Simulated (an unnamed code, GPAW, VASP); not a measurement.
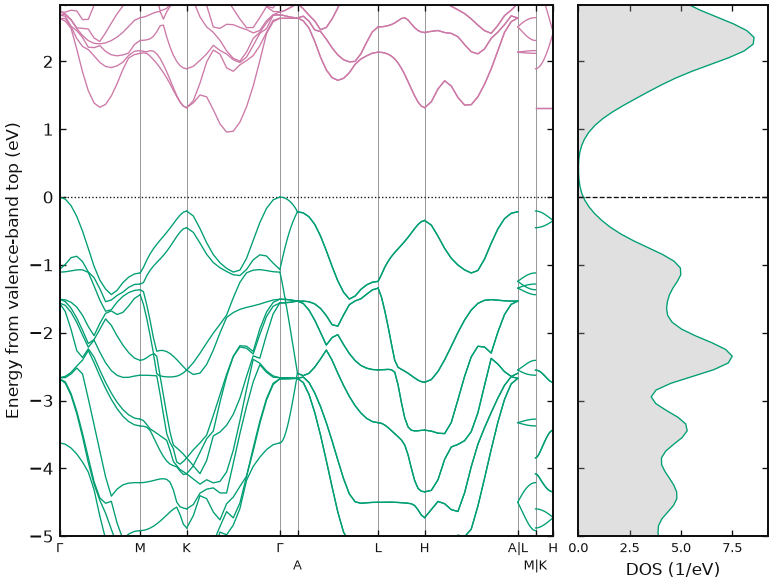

Band structure and density of states. Energies are counted from the top of the valence band. The DOS curve is built from the levels of the k mesh with Gaussians 0.55 eV wide, which also blur the band edges; ripples of that width can come from the mesh.

Question: Which of these calculations gave it?
A. rocksalt ScS, space group Fm-3m, 2 atoms in the primitive cell (cubic a = 5.166 Å); RPBE
B. WSe$_{2}$, space group P6_3/mmc (No. 194), 6 atoms in the cell (a = 3.290 Å, c = 12.970 Å (hexagonal axes)); PBE
C. NbRu, space group P4/mmm (No. 123), 2 atoms in the cell (a = 3.000 Å, c = 3.380 Å (tetragonal axes)); PBEsol

Answer: B. A semiconductor. The gap along this path is 0.96 eV and indirect, from the valence-band top at Γ to the conduction-band bottom between K and Γ; the smallest direct gap is 1.52 eV, at K. The top valence level at Γ is a single band, not degenerate (spin aside). The top valence band spans 1.5 eV and the lowest conduction band 1.7 eV. A hexagonal (primitive) lattice: the path Γ–M–K–Γ–A–L–H–A|L–M|K–H runs through the special points of its Brillouin zone.

Level of theory: PBE, VASP PAW PBE potentials, release 64 (W_sv, Se), no spin polarisation, no spin-orbit coupling, 9×9×2 k mesh, 520 eV cutoff, Gaussian smearing of 0.02 eV; code VASP 6.6.1.

Spin-orbit coupling is left out, which matters for W and Se. LDA, GGA and most meta-GGA functionals understate gaps. The cell is at 4 GPa in this functional. The cell was derived from a database entry in an earlier step, so it needn't be the measured one.

How long it took:

- VASP: 131 s of wall time on 1 core of an Intel Xeon 6975P-C (Granite Rapids), started by `mpirun -np 1 vasp_std > vasp.out`.

The time is that of one run on a host shared with other jobs, which can slow it.
